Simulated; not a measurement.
Cell and atoms:

```
O Mg
1.0
     4.11652   -0.08560   -0.02599
    -0.08560    4.30018    0.01178
    -0.02599    0.01178    4.40106
O Mg
4 4
Direct
  0.49534 0.48687 0.99761
  0.00779 0.48641 0.50179
  0.50094 0.98637 0.51177
  0.98872 0.99631 0.01130
  0.99513 0.50128 0.00221
  0.49943 0.49739 0.49726
  0.50684 0.00130 0.99510
  0.99860 0.00003 0.50543
```

Give a crystallographic description of this input.

Answer. The compound is MgO. There is no symmetry operation other than the lattice translations (P1). It is a distorted form of a face-centred cubic structure, space group Fm-3m (No. 225) within 0.45 Å: rock salt (NaCl type). The cell holds 8 atoms (4 Mg, 4 O), Z = 4. O sits among six Mg in a distorted octahedral arrangement at 1.99 to 2.27 Å. The Mg atoms are each bonded to six O in a distorted octahedral arrangement at 1.99 to 2.27 Å. The bonds build a three-dimensional framework.

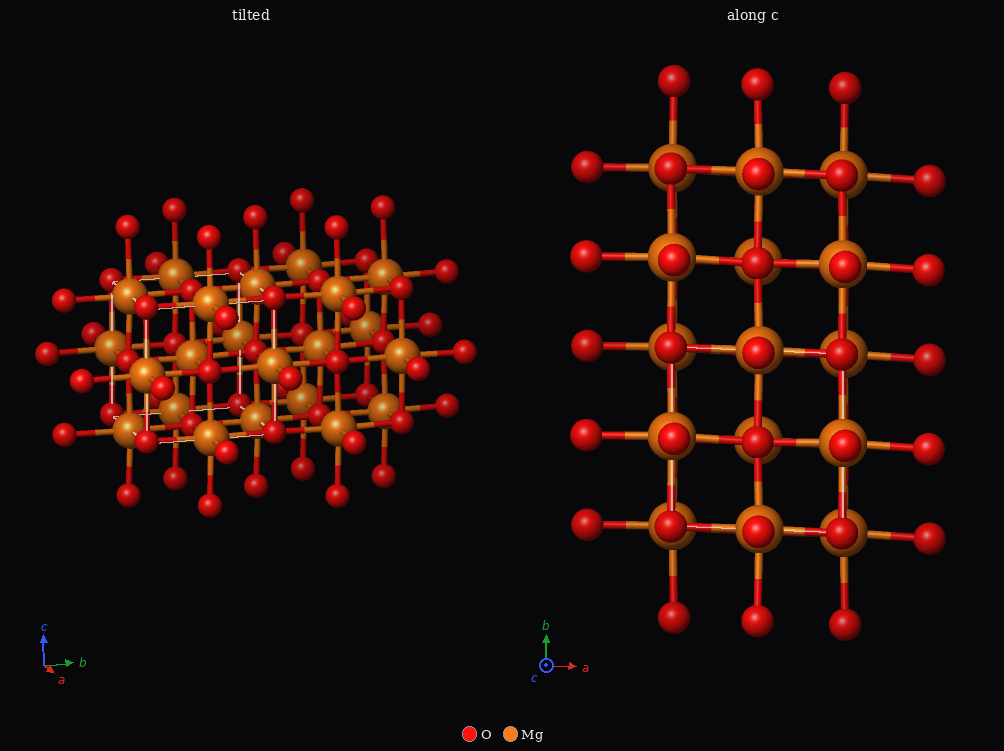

An orthographic ball-and-stick view of the structure, slightly off an axis and along the c axis. Solid lines give the unit cell, repeated here 1×2×1 times. Some atoms of the next cells are drawn as well. Colours: magnesium orange, oxygen red.

Provenance: a measured structure from the Crystallography Open Database. The cell was then strained or its atoms displaced on purpose. An electronic-structure calculation with the program was run on it.

At this level of theory the run's own cell isn't at rest (force components up to 0.7 eV/Å), so its distances can differ from those at equilibrium, the more so the softer the solid.

The PBE single point behind this (8 atoms in its input) needed 34 s of wall time on 2 threads of Intel Xeon at 2.5 GHz (Skylake/Cascade Lake), with a peak memory of 0.51 GiB. Launch command: `dft run input.yaml --threads 2 --pin off --max-ram 5120MiB --backend cpu --events-out ev --progress --plain --runs-dir out`. The host was shared, and the program was a development build.
